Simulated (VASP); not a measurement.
System: zincblende ZnS, space group F-43m (No. 216), 2 atoms in the primitive cell.

```
Zn S
1.0
     0.00000    2.68033    2.68033
     2.68033    0.00000    2.68033
     2.68033    2.68033    0.00000
Zn S
1 1
Cartesian
  1.3402 1.3402 1.3402
  0.0000 0.0000 0.0000
```

Level of theory: PBEsol, VASP PAW PBE potentials, release 64 (Zn, S), no spin polarisation, no spin-orbit coupling, 10×10×10 k mesh, 520 eV cutoff; code VASP.

Predict the main features of the density of states.

There is a gap; over the k points computed it is 2.08 eV (direct to within 0.02 eV). Within the window shown, the tallest peak of the filled states lies 6.2 eV under the valence-band top, at about 11 states per eV and cell.

The PAW data sets were made with another functional. LDA, GGA and most meta-GGA functionals understate gaps. The cell was relaxed beforehand with PBEsol.

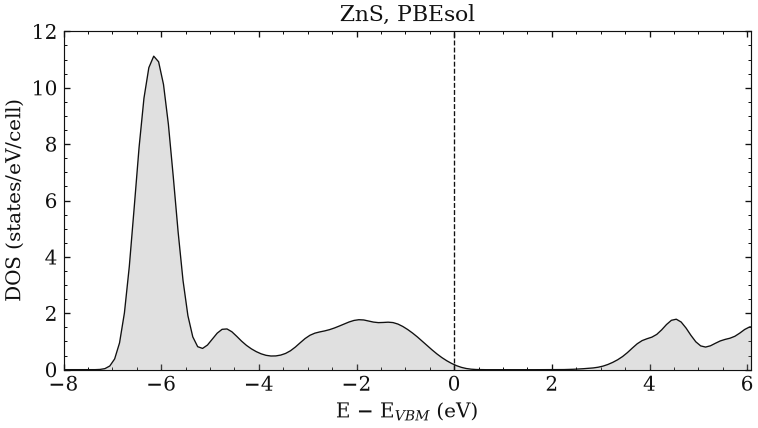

Density of states. Energies are counted from the top of the valence band. The DOS curve is built from the levels of the k mesh with Gaussians 0.55 eV wide, which also blur the band edges; ripples of that width can come from the mesh.

Run time: the PBEsol band structure behind this (2 atoms in its input) took 50 s on one MPI rank of AMD EPYC 9R45 (Zen 5). Command: `mpirun -np 1 vasp_std > vasp.out`. The host was shared with other jobs.
